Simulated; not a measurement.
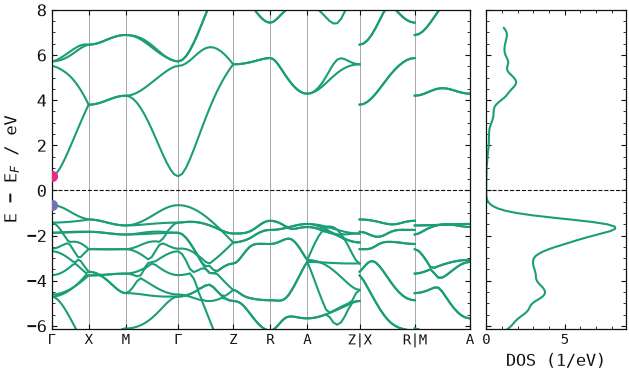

Write a caption that states what the plot shows.

Band structure and density of states of rutile-type SnO₂, space group P4_2/mnm, 6 atoms in the cell (a = 4.738 Å, c = 3.187 Å (tetragonal axes)). Method: PBE, built-in PAW polarizable, no spin polarisation, no spin-orbit coupling, 6×6×8 k mesh, 420 eV cutoff, Fermi-Dirac smearing of 0.05 eV. Energies are counted from the Fermi level. The DOS curve is built from the levels of the k mesh with Gaussians 0.55 eV wide, which also blur the band edges; ripples of that width can come from the mesh.

The material is gapped. The gap along this path is 1.28 eV and direct: both edges lie at Γ. The top valence level at Γ is a single band, not degenerate (spin aside). The top valence band spans 1.3 eV and the lowest conduction band 5.2 eV. The direct gaps are 1.28 eV at Γ, 7.21 eV at R and 5.09 eV at X.

LDA, GGA and most meta-GGA functionals understate gaps. The cell is at 11 GPa in this functional.

Time and hardware: the PBE band structure behind this (6 atoms in its input) took 8.1 s on 2 threads of Arm Neoverse V2, with a peak memory of 0.46 GiB. The host was shared, so the time is rough. The program was a development build.
